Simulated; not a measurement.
System: ScAl, space group Pm-3m (No. 221).

Structure:
```xyz
2
Lattice="3.3104 0.0000 0.0000 0.0000 3.3104 0.0000 0.0000 0.0000 3.3104" Properties=species:S:1:pos:R:3 pbc="T T T"
Sc    1.6552    1.6552    1.6552
Al    0.0000    0.0000    0.0000
```

How it was computed, with an electronic-structure code: harmonic phonon frequencies at the irreducible points of a q mesh with atoms at rest in the given cell, q in fractions of the reciprocal cell vectors, no long-range term at q = 0, imaginary frequencies are negative, the first points where there are many; plane waves with PAW datasets. Level: LDA, no spin polarisation.

- wave cutoff: 420 eV
- k mesh: 12×12×12
- occupations: Fermi–Dirac
- smearing width: 0.15 eV
- pressure: 0 GPa
- phonon method: linear response
- q mesh: 2×2×2

Predict the phonon frequencies at several wave vectors (in fractions of the reciprocal vectors of the given cell).

No frequency is imaginary, so the structure is stable to these displacements at the wave vectors computed. The highest mode among the wave vectors computed lies at 351.2 cm⁻¹, at (0 −0.5 −0.5).

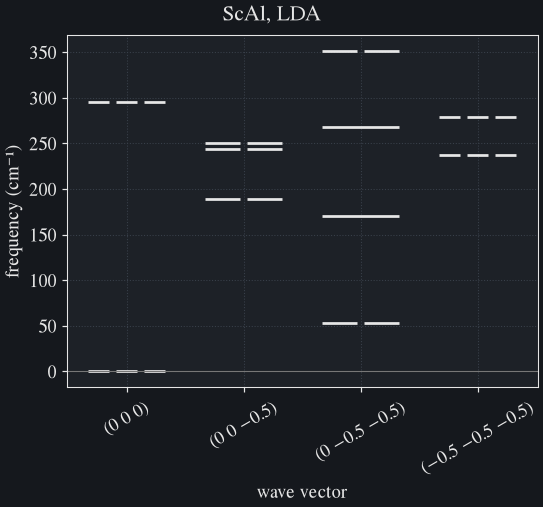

Imaginary frequencies are drawn as negative.

Limits of the calculation: metal sensitive to the k mesh.

Timing: the LDA phonon run behind this took 53 s (wall time) on 2 threads of virtual AMD Turin (Zen 5), with a peak memory of 0.75 GiB. Command: `dft run input.yaml --threads 2 --pin off --max-ram 6144MiB --backend cpu --events-out ev --progress --plain --runs-dir out`. The host was shared, and the program was a development build.
